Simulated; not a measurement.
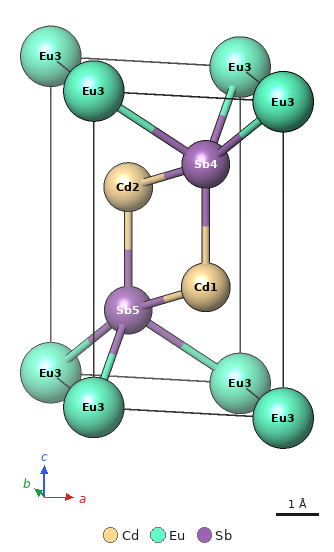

Reference structure: solid EuCd2Sb2 (built on the EuCd2Sb2-type type). The picture is a ball-and-stick view of the cell of the calculation, seen slightly off an axis.

These are results of DFT r2SCAN, scalar-relativistic, plane waves, PAW, not measurements. Set-up: plane-wave cutoff 500 eV; k-point mesh 8 × 8 × 4; occupations gaussian; smearing width 0.05 eV; collinear spin.

Now this is done to it. The cell is strained by +1.4 % roughly along [1 3 0], −0.3 % along [1 1 −3], −2.3 % roughly along a (volume −1.2 %) and atoms are displaced by up to 0.08 Å (root mean square over those that move 0.07 Å) relative to the cell: Cd1 0.07 Å roughly along [−1 −3 0], Eu3 0.06 Å roughly along [−1 −2 −2], Sb5 0.08 Å roughly along [3 3 1]. No relaxation follows.

### Predict the response.

Some distances before and after: Eu–Sb 3.326 → 3.247 to 3.488 Å, Cd–Sb 2.889 → 2.787 to 2.975 Å, Cd–Sb 2.987 → 2.907 to 3.023 Å. The space group (tolerance 0.01 Å) goes from P-3m1 (No. 164) to P1 (No. 1). The energy rises by 14.1 meV per atom. Pressure: 0.0 GPa before, 0.7 GPa after. The principal stresses (compression positive) are 1.3 GPa roughly along a, 0.7 GPa along c, none along the third axis. The largest force is 0.57 eV/Å, on Sb5, roughly along [−2 −3 −1]. The forces mostly point back along the displacements (cosine −0.91). The absolute magnetisation stays at 7.20 μB per cell. Both are metals.

The changed structure in the same view:

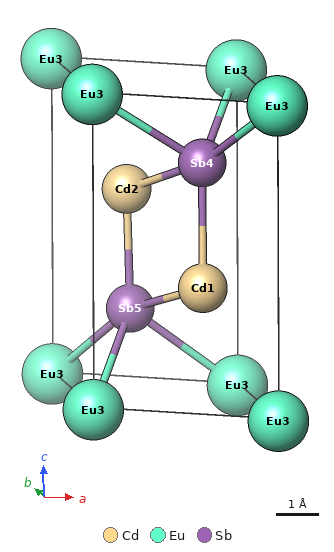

Limits of the set-up: 4f states are treated without a Hubbard U.

Wall times with 5 atoms in the input: r2SCAN fixed-volume relaxation, 86 s; r2SCAN single point, 3.5 min. They ran on 4 threads of Arm Neoverse V2. Launch command: `dft run input.yaml --threads 4 --pin off --max-ram 7168MiB --backend cpu --events-out ev --progress --plain --runs-dir out`. This isn't a like-for-like benchmark. The hosts were shared, so the times are rough. The program was a development build.
